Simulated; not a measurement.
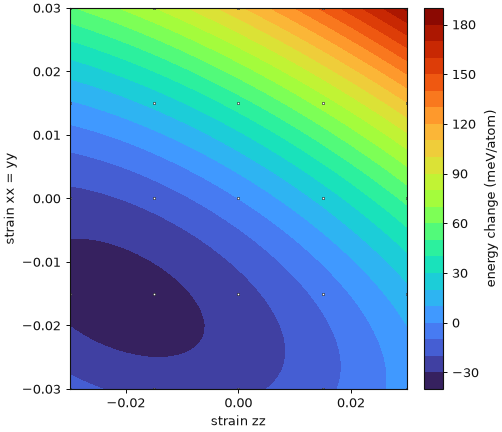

The figure shows the map of the energy change over strain zz and strain xx = yy.

Calculation: biaxial strain in the xy plane and strain along z of a crystal, fractional coordinates fixed, by plane-wave density functional theory with PAW datasets, free energies less that of the undisturbed cell, pressure positive in compression. Level: PBEsol, no spin polarisation.

**For which of these solids was it computed?**
A. Al, Fm-3m (No. 225), 16.6 Å³/atom
B. Cu, Fm-3m (No. 225), 11.8 Å³/atom
C. Rh, P6_3/mmc (No. 194), 14.3 Å³/atom

C, Rh: energy change from −33 meV/atom to 182 meV/atom. The others give: Al, energy change from −2.22 meV/atom to 45.41 meV/atom; Cu, energy change from −10.40 meV/atom to 79.72 meV/atom.

For Al, limits of the calculation: reference crystal is not relaxed.

For Cu, limits of the calculation: reference crystal is not relaxed.

For Rh, limits of the calculation: reference crystal is not relaxed.

Time and hardware: 71 of the runs behind this (PBEsol single point) needed 1.7 to 10 s of wall time each (median 6 s), on one thread of various Arm Neoverse processors. The hosts were shared with other jobs. The program was a development build.
